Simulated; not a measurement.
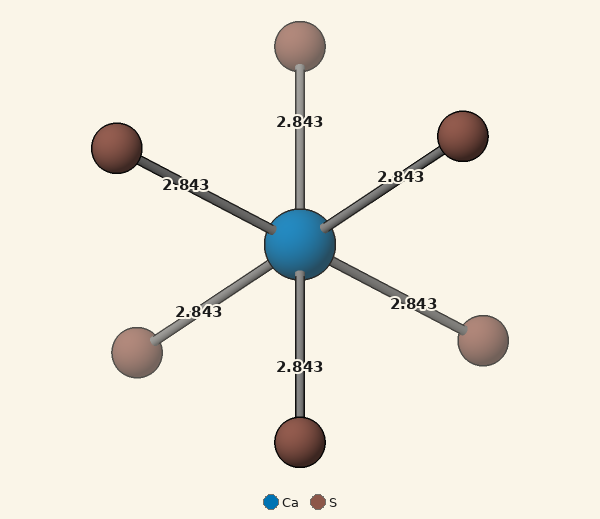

The surroundings of site Ca1 (at 0.000, 0.000, 0.000) in CaS (Fm-3m, No. 225), with bond lengths in Å.

Origin of the cell: a calculation's input that goes back to an entry of the Crystallography Open Database (an earlier step may have relaxed or displaced it).

```
Ca S
1.0
     5.68600    0.00000    0.00000
     0.00000    5.68600    0.00000
     0.00000    0.00000    5.68600
Ca S
4 4
Cartesian
  0.0000 0.0000 0.0000
  0.0000 2.8430 2.8430
  2.8430 0.0000 2.8430
  2.8430 2.8430 0.0000
  2.8430 0.0000 0.0000
  2.8430 2.8430 2.8430
  0.0000 0.0000 2.8430
  0.0000 2.8430 0.0000
```

Bond valence s = exp((R0 − d)/b), R0 fitted to published crystal structures with b = 0.37 Å; R0 in Å: Ca2+–S 2.448.

Calculate the bond-valence sum of Ca1 from the bonds drawn.

6 × 0.344 = 2.06 v.u., against a formal valence of 2: a close match.

And over the whole structure?

```json
{"site": "Ca1", "x, y, z": "0.000, 0.000, 0.000", "formal valence": "+2", "bond-valence sum": "2.07", "difference": "0.07"}
{"site": "S1", "x, y, z": "0.500, 0.000, 0.000", "formal valence": "−2", "bond-valence sum": "2.07", "difference": "0.07"}
```

These sums include all anions within 5 Å. The global instability index (root mean square of the differences over all atoms) is 0.07 v.u.: little strain. The cell was not relaxed for this table, and a volume that is off by a few per cent shifts all sums together.

Time and hardware: the LDA single point behind this (2 atoms in its input) took 1.6 s on one thread (processor not recorded). The command was `dft run input.yaml --threads 1 --pin off --max-ram 1228MiB --backend cpu --events-out ev --progress --plain --runs-dir out`. The program was a development build.
